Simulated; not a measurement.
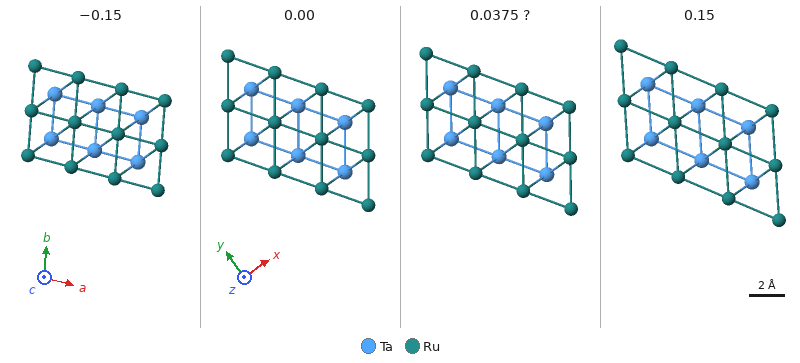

Solid TaRu (Cmmm): the cell is strained along y alone, with the atoms kept at their fractional coordinates. x, y and z are the Cartesian axes of the input. The picture is a ball-and-stick view of the cell of the calculation, repeated 3 × 2 × 2 with one cell outlined, seen along the c axis.

These are results of DFT r2SCAN, scalar-relativistic, plane waves, PAW, not measurements. (plane-wave cutoff 500 eV; k-point mesh 18 × 18 × 12; occupations gaussian; smearing width 0.15 eV; no spin polarisation). Energies (free energies at the smearing named) are counted from the cell as listed in its source, which wasn't relaxed.

```tsv
strain	E − E(ref) (meV/atom)
−0.1500	420
−0.0750	75
0.0000	0
0.0375	?
0.1125	221
0.1500	342
```

Q: One row is withheld. What is its energy?

A: A straight line between the two neighbours gives 74 meV/atom. A cubic through the four nearest rows (−0.0750, 0.0000, 0.1125, 0.1500) gives, with Lagrange weights, (−0.1000)(75) + (0.7500)(0) + (0.6000)(221) + (−0.2500)(342) = 40 meV/atom. The calculation gives 41 meV/atom, so the cubic is 1 meV/atom too low and the straight line 33 meV/atom too high, as the curve bends upwards here.

The whole profile:

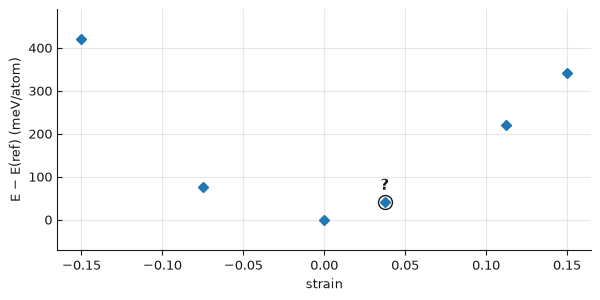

Cost: 6 of the runs behind this (r2SCAN single point; inputs of 2 atoms) took 82 s to 2.1 min of wall time each (median 95 s), on one thread of Intel Xeon at 2.5 GHz (Skylake/Cascade Lake). Launch command: `dft run input.yaml --threads 1 --pin off --max-ram 2560MiB --backend cpu --events-out ev --progress --plain --runs-dir out`. The hosts were shared, and the program was a development build.
